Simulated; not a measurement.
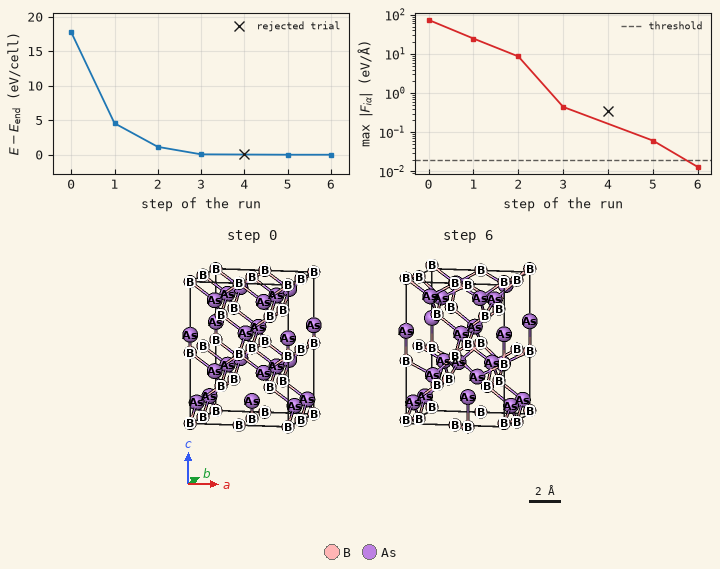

First and last geometry of a relaxation of a defect cell of composition B8As7 (cell charge +3) (started half-way along a vacancy jump, in the symmetry of that start), with the history of the run. Style: ball-and-stick. Shown: the conventional cell (2 times the calculation's cell) (origin shifted), slightly off an axis. Lengths and directions refer to the drawn axes.

All numbers below come from DFT PBEsol, scalar-relativistic, plane waves, PAW. Set-up: plane-wave cutoff 420 eV; k-point mesh 4 × 4 × 4; occupations gaussian; smearing width 0.05 eV; no spin polarisation; atoms relaxed in a fixed cell; force threshold 0.02 eV/Å; at most 60 steps.

Read the history and describe the run.

Answer. It converged. After 5 accepted moves (6 points after the start) the energy has fallen by 17.776 eV per cell of the calculation. Largest force component: 74 eV/Å at the start, 0.013 eV/Å at the end. The line search rejected the trial step at point 4 of the run, counted from 0. The largest move is that of a B atom, 0.54 Å along −c. By element the largest moves are B 0.54 Å, As 0.30 Å. The cell stays as it was. Some distances before and after: As–B 1.192 → 1.997 Å, As–As 2.920 → 3.443 Å, As–As 3.371 → 3.059 Å, As–B 2.065 → 1.962 Å. Among the angles between lasting bonds that change: B–As–B 109.5° → 127.6°, As–B–As 109.5° → 127.3°, B–As–B 109.5° → 94.2°.

Limits of the set-up: the periodic images lie only 6.7 Å apart, so the values are limited by the cell's size; the cell is charged, on a uniform background, and energies carry no finite-size correction.

The PBEsol relaxation behind this (15 atoms in its input) took 58 s on 4 threads of Arm Neoverse V2, with a peak memory of 0.81 GiB. Command: `dft run input.yaml --threads 4 --pin off --max-ram 9216MiB --backend cpu --events-out ev --progress --plain --runs-dir out`. The host was shared, so the time is rough. The program was a development build.
